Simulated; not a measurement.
# Calculations on Ni3O4

**1. Scan**

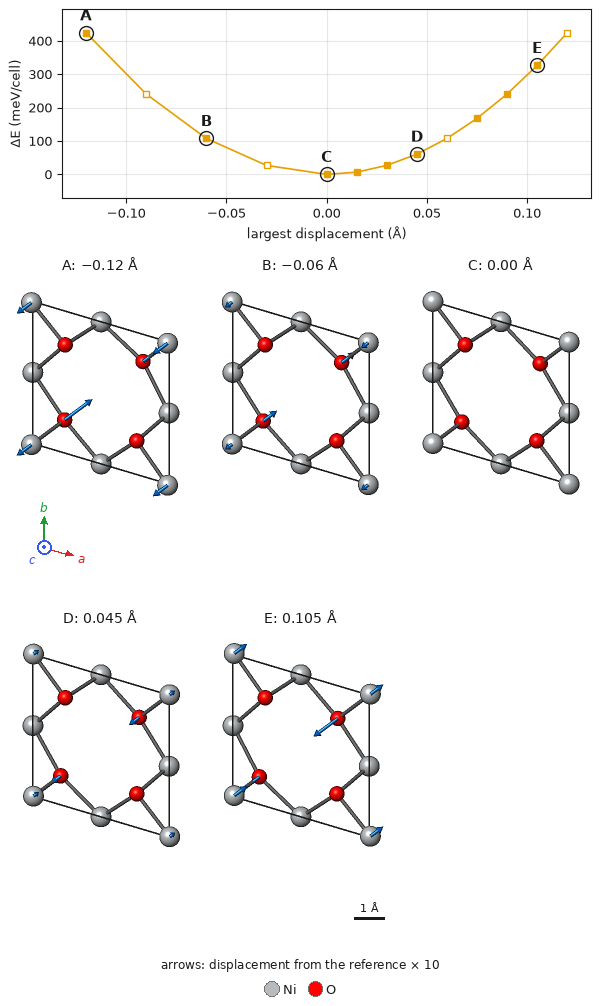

Crystalline Ni3O4 (Cmmm): a normal mode at the zone centre is frozen in with the cell fixed, the amplitude being the largest displacement of an atom. The lettered frames are marked on the plot. Hollow markers are points alike by symmetry, not computed again. Style: ball-and-stick. Shown: the cell of the calculation, along the c axis. Blue arrows: displacements from the reference.

Computed with DFT PBEsol, scalar-relativistic, plane waves, PAW. (plane-wave cutoff 420 eV; k-point mesh 8 × 8 × 14; occupations gaussian; smearing width 0.15 eV; no spin polarisation). Energies (free energies at the smearing named) are counted from the relaxed crystal.

Read off the main features of the energy profile.

The harmonic wavenumber of the mode is 577 cm⁻¹, a stable vibration. The lowest computed point lies at the amplitude 0.00 Å (0 meV/cell). At the ends of the scan the energy is 424 meV/cell (−0.12 Å) and 424 meV/cell (0.12 Å). The well is symmetric. At the highest point the shortest interatomic distance is 1.77 Å, against 1.86 Å in the reference. The distortion takes the space group from Cmmm to Amm2.

Limits of the set-up: an element that often carries a moment was run without spin polarisation.

**2. Scan**

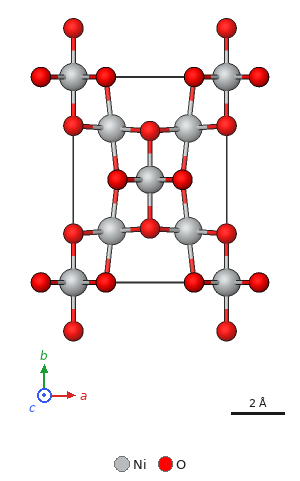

A scan of a crystal of Ni₃O₄ (Cmmm): the cell is strained equally along x and y and separately along z, with the atoms kept at their fractional coordinates. x, y and z are the Cartesian axes of the input. The picture shows the reference cell. A ball-and-stick model of the conventional cell (2 times the calculation's cell), repeated 1 × 1 × 1 with one cell outlined, seen along the c axis. Lengths and directions refer to the drawn axes.

Level of theory: DFT PBEsol, scalar-relativistic, plane waves, PAW. Set-up: plane-wave cutoff 420 eV; k-point mesh 8 × 8 × 14; occupations gaussian; smearing width 0.15 eV; no spin polarisation. Energies (free energies at the smearing named) are counted from the relaxed crystal.

Input file:
```yaml
crystal:
  lattice:
    - [2.9242323582, -3.9238236797, 0.0]
    - [2.9242323582, 3.9238236797, 0.0]
    - [0.0, 0.0, 2.8472645958]
  atoms:
    - { symbol: Ni, position: [0.5, 0.0, 0.5] }
    - { symbol: Ni, position: [0.0, 0.5, 0.5] }
    - { symbol: Ni, position: [0.0, 0.0, 0.0] }
    - { symbol: O, position: [0.7878888826, 0.7878888826, 0.5] }
    - { symbol: O, position: [0.2121111174, 0.2121111174, 0.5] }
    - { symbol: O, position: [0.2371644473, 0.7628355527, 0.0] }
    - { symbol: O, position: [0.7628355527, 0.2371644473, 0.0] }
basis:
  ecutwfc: 420
kpoints:
  mp_grid: { grid: [8, 8, 14] }
hamiltonian:
  xc: pbesol
scf:
  occupations: { method: gaussian, width: 0.15 }
output:
  forces: true
  stress: true
  eigenvalues: true
```

Command:
```bash
dft run input.yaml --threads 2 --pin off --max-ram 5120MiB --backend cpu --events-out ev --progress --plain --runs-dir out
```

Predict the energy profile on a grid with rows −0.030, −0.015, 0.000, 0.015, 0.030 and columns −0.030, −0.015, 0.000, 0.015, 0.030 (strain along x and y; strain along z).

Rows: strain along x and y; columns: strain along z; values in meV/atom.

|  | −0.030 | −0.015 | 0.000 | 0.015 | 0.030 |
| --- | --- | --- | --- | --- | --- |
| −0.030 | 59.1 | 40.8 | 27.9 | 20.0 | 16.7 |
| −0.015 | 26.4 | 14.0 | 6.7 | 4.0 | 5.6 |
| 0.000 | 9.4 | 2.3 | 0.0 | 2.1 | 8.1 |
| 0.015 | 6.3 | 4.1 | 6.3 | 12.7 | 22.8 |
| 0.030 | 15.6 | 17.7 | 24.1 | 34.3 | 48.0 |

In pairs of (strain along x and y; strain along z): the lowest computed point lies at (0.000, 0.000) (0.0 meV/atom), the highest at (−0.030, −0.030) (59.1 meV/atom). The valley is tilted: raising the in-plane strain is made harder by raising the strain along z. Over the ranges scanned the energy rises more along the first axis, the in-plane strain. The pressure runs from −16.3 GPa at (0.030, 0.030) to 25.3 GPa at (−0.030, −0.030).

Limits of the set-up: an element that often carries a moment was run without spin polarisation.

**3. Softest mode**

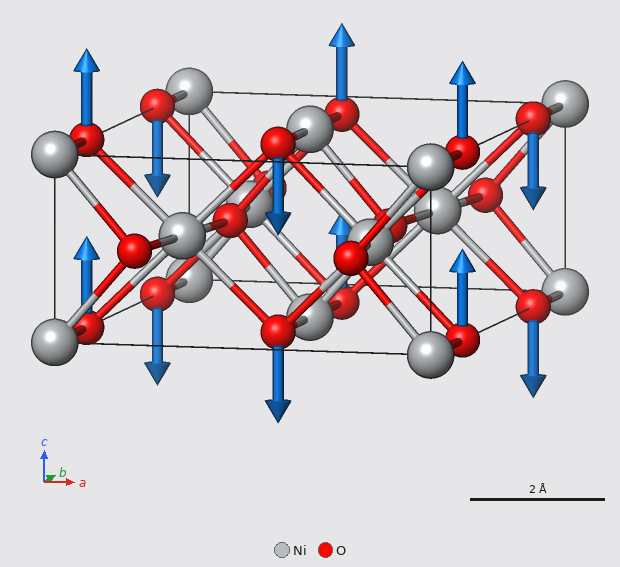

The lowest optical mode of crystalline Ni3O4, space group Cmmm (No. 65), at the zone centre. The blue arrows give the relative displacements of the atoms. The picture is a ball-and-stick view of the conventional cell (2 times the calculation's cell), seen slightly off an axis. Lengths and directions refer to the drawn axes.

The calculation used an electronic-structure code, DFT PBEsol, scalar-relativistic, plane waves, PAW.

Input
```yaml
crystal:
  lattice:
    - [2.9242323582, -3.9238236797, 0.0]
    - [2.9242323582, 3.9238236797, 0.0]
    - [0.0, 0.0, 2.8472645958]
  atoms:
    - { symbol: Ni, position: [0.5, 0.0, 0.5] }
    - { symbol: Ni, position: [0.0, 0.5, 0.5] }
    - { symbol: Ni, position: [0.0, 0.0, 0.0] }
    - { symbol: O, position: [0.7878888826, 0.7878888826, 0.5] }
    - { symbol: O, position: [0.2121111174, 0.2121111174, 0.5] }
    - { symbol: O, position: [0.2371644473, 0.7628355527, 0.0] }
    - { symbol: O, position: [0.7628355527, 0.2371644473, 0.0] }
basis:
  ecutwfc: 420
kpoints:
  mp_grid: { grid: [8, 8, 14] }
hamiltonian:
  xc: pbesol
scf:
  occupations: { method: gaussian, width: 0.15 }
output:
  eigenvalues: true
phonons:
  method: fd
  supercell: [1, 1, 1]
  amplitude: 0.02
  eigenvectors: true
  dielectric: false
```

Run as
```bash
dft run input.yaml --threads 2 --pin off --max-ram 5120MiB --backend cpu --events-out ev --progress --plain --runs-dir out
```

Q: Is the structure stable against all modes at this point?

A: No. This is the B₃g mode at 73i cm⁻¹, the lowest optical level, Raman-active by symmetry. The Ni (4f) and Ni (2a) and O (4h) atoms stay at rest; all motion is along c; atoms of one kind move against one another, with no net shift of their sublattice. The frequency is imaginary, so the structure is unstable against this distortion. Freezing in the drawn pattern lowers the space group from Cmmm to C2/m (No. 12).

Limits of the set-up: an element that often carries a moment was run without spin polarisation.

Wall-clock times, where recorded: PBEsol single point (33 runs, 7 atoms), 5.9 to 15 s each; PBEsol phonon run, 2.7 min. They ran on 2 threads of AMD EPYC 9R45 (Zen 5). Each time covers all that its run computed. The hosts were shared, so the times are rough. The program was a development build.
